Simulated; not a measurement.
## Two runs on CuCl

System: CuCl (4 atoms in the cell).
Method of run 1: DFT, PBEsol, plane waves, PAW, no spin polarisation.

The structure was made by swapping elements on the sites of another compound; it need not be a known phase. Text and figures count atoms from 1; the logs count them from 0 in places.

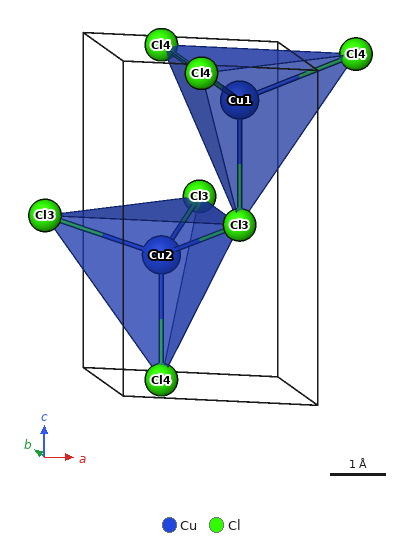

Figure 1. The starting structure (polyhedral view of the cell of the calculation, seen slightly off an axis; polyhedra are completed across the faces of the cell; atoms are numbered from 1 in the order of the input).

**Input file, run 1**
```yaml
crystal:
  lattice:
    - [3.7971064665, 0.0, 0.0]
    - [-1.8985532332, 3.2883906609, 0.0]
    - [0.0, 0.0, 6.2521797577]
  atoms:
    - { symbol: Cu, position: [0.6666666667, 0.3333333333, 0.8737575151] }
    - { symbol: Cu, position: [0.3333333333, 0.6666666667, 0.3737575151] }
    - { symbol: Cl, position: [0.6666666667, 0.3333333333, 0.5012424849] }
    - { symbol: Cl, position: [0.3333333333, 0.6666666667, 0.0012424849] }
basis:
  ecutwfc: 420
  ecutrho_ratio: 9
kpoints:
  mp_grid: { grid: [12, 12, 6] }
hamiltonian:
  xc: pbesol
scf:
  occupations: { method: gaussian, width: 0.02 }
  mixing: { algorithm: msr1, beta: 0.5 }
output:
  forces: true
  eigenvalues: true
  stress: true
relax:
  adjacent_minimum: "off"
  f_tol: 0.01
  max_steps: 60
  cell: { stress_tol: 0.1 }
```

Command:
```bash
dft run input.yaml --threads 1 --pin off --max-ram 2560MiB --backend cpu --events-out ev --progress --plain --runs-dir out
```

Hardware: 1 thread of Arm Neoverse V1, 24 GiB of memory available, shared host.

**Output, shortened to warnings, some set-up lines, iterations and results (run 1)**
```
Basis set: ecut = 420 eV, 1521 PW (Γ), exchange–correlation on 80×80×128 points (8 copies of the dense FFT grid, shifted against one another)
Symmetry: 12 space group operations
k-points: 76 of 864 (time reversal used)
Initial density: superposition of atomic densities (neutral atoms: chi_scale 0, normalization atom), corrected by the library's trained network
[...]
SCF iter   1: F=—  HF=-15300.606669 eV  |F-HF|=—  |Δ(HF+E_count)|=         —  Δρ=1.14e-2  dr2=6.53e-2  ethr=1.77e-3  ⟨swp⟩=6.7  Hψ=10715  notcnv=0
SCF iter   2: F=—  HF=-15300.598386 eV  |F-HF|=—  |Δ(HF+E_count)|=   8.28e-3  Δρ=6.79e-3  dr2=2.39e-2  ethr=1.26e-4  ⟨swp⟩=3.0  Hψ=5303  notcnv=0  defer=149
SCF iter   3: F=—  HF=-15300.590367 eV  |F-HF|=—  |Δ(HF+E_count)|=   8.02e-3  Δρ=2.54e-3  dr2=4.87e-3  ethr=4.60e-5  ⟨swp⟩=3.0  Hψ=4566  notcnv=0  defer=149
SCF iter   4: F=—  HF=-15300.589253 eV  |F-HF|=—  |Δ(HF+E_count)|=   1.11e-3  Δρ=5.14e-4  dr2=2.76e-4  ethr=9.37e-6  ⟨swp⟩=2.0  Hψ=3799  notcnv=0  defer=149
SCF iter   5: F=—  HF=-15300.589346 eV  |F-HF|=—  |Δ(HF+E_count)|=   9.30e-5  Δρ=1.50e-4  dr2=2.27e-5  ethr=5.31e-7  ⟨swp⟩=2.0  Hψ=3494  notcnv=0  defer=149
[... 40 lines ...]
SCF iter   4: F=—  HF=-15300.628555 eV  |F-HF|=—  |Δ(HF+E_count)|=   1.06e-6  Δρ=7.53e-6  dr2=1.22e-8  ethr=2.16e-9  ⟨swp⟩=2.0  Hψ=4408  notcnv=0
SCF iter   5: F=—  HF=-15300.628555 eV  |F-HF|=—  |Δ(HF+E_count)|=   6.73e-8  Δρ=2.67e-6  dr2=1.09e-9  ethr=2.34e-11  ⟨swp⟩=2.0  Hψ=4408  notcnv=0
SCF iter   6: F=-15300.628555 eV  HF=-15300.628555 eV  |F-HF|=9.09e-11  |Δ(HF+E_count)|=   1.30e-9  Δρ=3.44e-7  dr2=7.11e-11  ethr=1.00e-12  ⟨swp⟩=3.2  Hψ=9547  notcnv=0
SCF 6 converged in 6 iterations: F = -15300.628555 eV  dr2 = 7.11e-11
relax step   6: F+E_penalty+E_count = -15300.62855530 eV  Δ(F+E_penalty+E_count) = +1.485e-3 eV  max|allowed force component| = 9.062e-3 eV/Å  Δτ_max = 0.0000 Å  P = +0.007 …
basis re-selected at this cell: Δ(F+E_penalty+E_count) = +1.485e-3 eV, ΔP = +0.010 GPa vs the last step (what re-selecting the basis moved, of the pressure what is left beyond the Pulay correction that the steps carried, after the strain that the cell walked since its last selection, with what the …
SCF converged after 6 iterations
Free energy (F): -15300.628555 eV
Harris-Foulkes:  -15300.628555 eV  (|F-HF|=9.09e-11)
Internal energy: -15300.628555 eV  (E = F + TS)
E sigma→0 (E₀):  -15300.628555 eV
Fermi energy:    8.466288 eV
--- Per-component energies (eV) ---
  E_band       = -1006.151226
  E_kinetic    = 924.925240
  E_local      = -11521.330198  (includes V_loc(G=0)·N_el)
  E_nonlocal   = 874.770966
  E_hartree    = 5064.568177
  E_xc         = -385.381119
  E_vxc        = -467.612373  (∫ρ·V_xc dr)
  E_paw        = -4564.909132  (= ΣΔE_a)
  E_vpaw       = -946.041403  (= ΣTr[D̂ρ^β])
  E_aug_tail   = 0.000093  (compensation charges beyond the density's cutoff)
  E_ewald      = -5693.841850
  E_core_change = 0.569269  (= ΣΔE_core)
  E_smearing   = -0.000000  (= −TS)
  E_closure    = 0.000000  (closes the sum)
  Σ components = -15300.628555   (vs F -15300.628555, Δ=0.00e0)
--- Forces (eV/Å), atoms counted from 1 ---
  atom   1  Cu     0.00000000     0.00000000    -0.00906206
  atom   2  Cu    -0.00000000    -0.00000000    -0.00906206
  atom   3  Cl    -0.00000000    -0.00000000     0.00906180
  atom   4  Cl     0.00000000     0.00000000     0.00906180
  max |Σ_I F_I| component: 5.32e-7 eV/Å
--- Stress (GPa, compression-positive) ---
        0.004366      -0.000000      -0.000000
       -0.000000       0.004366       0.000000
       -0.000000       0.000000       0.012958
  P = ⅓ Tr σ = 0.0072 GPa (0.072 kbar)
--- Relaxed structure (5 steps of the walk, 5 accepted, 1 SCFs on fresh bases) ---
  F+E_penalty+E_count = -15300.62855530 eV   max|allowed force component| = 9.062e-3 eV/Å   (the final SCF, on the basis selected at the relaxed cell)
  cell:  # Å, volume = 73.9860 Å³
    - [3.7208311909618157, -2.8287614570080195e-11, -3.0573220194663846e-18]
    - [-1.86041559545641, 3.222334334580584, -5.91371240756537e-20]
    - [-5.034077135181716e-18, -3.0188625303802144e-18, 6.170764633036753]
  atoms:
    - { symbol: Cu, position: [0.6666666666666666, 0.3333333333333333, 0.8720429251997333] }
[...]
```

For run 2 the input was changed thus:
```diff
-  ecutrho_ratio: 9
-  mixing: { algorithm: msr1, beta: 0.5 }
```

What does this change do to the results?

The energy doesn't change within 0.01 meV per atom. The number of SCF iterations is the same.

**Output, shortened to warnings, some set-up lines, iterations and results (run 2)**
```
Basis set: ecut = 420 eV, 1521 PW (Γ), exchange–correlation on 54×54×90 points (8 copies of the dense FFT grid, shifted against one another)
Symmetry: 12 space group operations
k-points: 76 of 864 (time reversal used)
Initial density: superposition of atomic densities (neutral atoms: chi_scale 0, normalization atom), corrected by the library's trained network
[...]
SCF iter   1: F=—  HF=-15300.606679 eV  |F-HF|=—  |Δ(HF+E_count)|=         —  Δρ=1.14e-2  dr2=6.53e-2  ethr=1.77e-3  ⟨swp⟩=6.7  Hψ=10724  notcnv=0
SCF iter   2: F=—  HF=-15300.598405 eV  |F-HF|=—  |Δ(HF+E_count)|=   8.27e-3  Δρ=6.79e-3  dr2=2.39e-2  ethr=1.26e-4  ⟨swp⟩=3.0  Hψ=5303  notcnv=0  defer=149
SCF iter   3: F=—  HF=-15300.590374 eV  |F-HF|=—  |Δ(HF+E_count)|=   8.03e-3  Δρ=2.54e-3  dr2=4.87e-3  ethr=4.60e-5  ⟨swp⟩=3.0  Hψ=4566  notcnv=0  defer=149
SCF iter   4: F=—  HF=-15300.589262 eV  |F-HF|=—  |Δ(HF+E_count)|=   1.11e-3  Δρ=5.14e-4  dr2=2.76e-4  ethr=9.37e-6  ⟨swp⟩=2.0  Hψ=3799  notcnv=0  defer=149
SCF iter   5: F=—  HF=-15300.589355 eV  |F-HF|=—  |Δ(HF+E_count)|=   9.35e-5  Δρ=1.51e-4  dr2=2.27e-5  ethr=5.30e-7  ⟨swp⟩=2.0  Hψ=3494  notcnv=0  defer=149
[... 40 lines ...]
SCF iter   4: F=—  HF=-15300.628563 eV  |F-HF|=—  |Δ(HF+E_count)|=   1.06e-6  Δρ=7.52e-6  dr2=1.21e-8  ethr=2.16e-9  ⟨swp⟩=2.0  Hψ=4408  notcnv=0
SCF iter   5: F=—  HF=-15300.628563 eV  |F-HF|=—  |Δ(HF+E_count)|=   6.72e-8  Δρ=2.66e-6  dr2=1.07e-9  ethr=2.33e-11  ⟨swp⟩=2.0  Hψ=4408  notcnv=0
SCF iter   6: F=-15300.628563 eV  HF=-15300.628563 eV  |F-HF|=9.09e-11  |Δ(HF+E_count)|=   1.29e-9  Δρ=3.44e-7  dr2=7.10e-11  ethr=1.00e-12  ⟨swp⟩=3.2  Hψ=9536  notcnv=0
SCF 6 converged in 6 iterations: F = -15300.628563 eV  dr2 = 7.10e-11
relax step   6: F+E_penalty+E_count = -15300.62856320 eV  Δ(F+E_penalty+E_count) = +1.484e-3 eV  max|allowed force component| = 9.064e-3 eV/Å  Δτ_max = 0.0000 Å  P = +0.007 …
basis re-selected at this cell: Δ(F+E_penalty+E_count) = +1.484e-3 eV, ΔP = +0.010 GPa vs the last step (what re-selecting the basis moved, of the pressure what is left beyond the Pulay correction that the steps carried, after the strain that the cell walked since its last selection, with what the …
SCF converged after 6 iterations
Free energy (F): -15300.628563 eV
Harris-Foulkes:  -15300.628563 eV  (|F-HF|=9.09e-11)
Internal energy: -15300.628563 eV  (E = F + TS)
E sigma→0 (E₀):  -15300.628563 eV
Fermi energy:    8.466319 eV
--- Per-component energies (eV) ---
  E_band       = -1006.150120
  E_kinetic    = 924.925321
  E_local      = -11521.324330  (includes V_loc(G=0)·N_el)
  E_nonlocal   = 874.770906
  E_hartree    = 5064.565477
  E_xc         = -385.381172
  E_vxc        = -467.612447  (∫ρ·V_xc dr)
  E_paw        = -4564.909065  (= ΣΔE_a)
  E_vpaw       = -946.041281  (= ΣTr[D̂ρ^β])
  E_aug_tail   = 0.000642  (compensation charges beyond the density's cutoff)
  E_ewald      = -5693.845612
  E_core_change = 0.569269  (= ΣΔE_core)
  E_smearing   = -0.000000  (= −TS)
  E_closure    = -0.000000  (closes the sum)
  Σ components = -15300.628563   (vs F -15300.628563, Δ=0.00e0)
--- Forces (eV/Å), atoms counted from 1 ---
  atom   1  Cu    -0.00000000    -0.00000000    -0.00906417
  atom   2  Cu     0.00000000     0.00000000    -0.00906417
  atom   3  Cl     0.00000000     0.00000000     0.00906392
  atom   4  Cl    -0.00000000    -0.00000000     0.00906392
  max |Σ_I F_I| component: 4.99e-7 eV/Å
--- Stress (GPa, compression-positive) ---
        0.004475       0.000000       0.000000
        0.000000       0.004475       0.000000
        0.000000       0.000000       0.013076
  P = ⅓ Tr σ = 0.0073 GPa (0.073 kbar)
--- Relaxed structure (5 steps of the walk, 5 accepted, 1 SCFs on fresh bases) ---
  F+E_penalty+E_count = -15300.62856320 eV   max|allowed force component| = 9.064e-3 eV/Å   (the final SCF, on the basis selected at the relaxed cell)
  cell:  # Å, volume = 73.9859 Å³
    - [3.720829193323233, -2.828759915827415e-11, -3.057442862123566e-18]
[...]
```

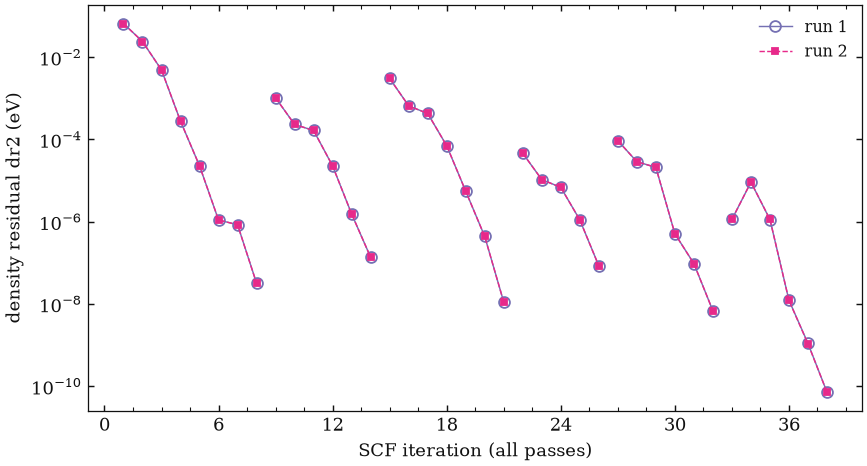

Figure 2. Convergence of the two runs: density residual dr2 against the SCF iteration. A break in a curve parts two SCF passes. Run 1 takes 38 iterations in all, and run 2 takes 38.

**The two runs side by side**

| quantity | run 1 | run 2 |
| --- | --- | --- |
| outcome | converged | converged |
| free energy per atom (eV) | −3825.1571 | −3825.1571 |
| gap on the mesh (eV) | 0.59 | 0.59 |
| pressure (GPa) | 0.01 | 0.01 |
| largest force (eV/Å) | 0.009 | 0.009 |
| SCF iterations | 38 | 38 |
| irreducible k-points | 76 | 76 |
| wall time (shared host) | 2 min | 2 min |
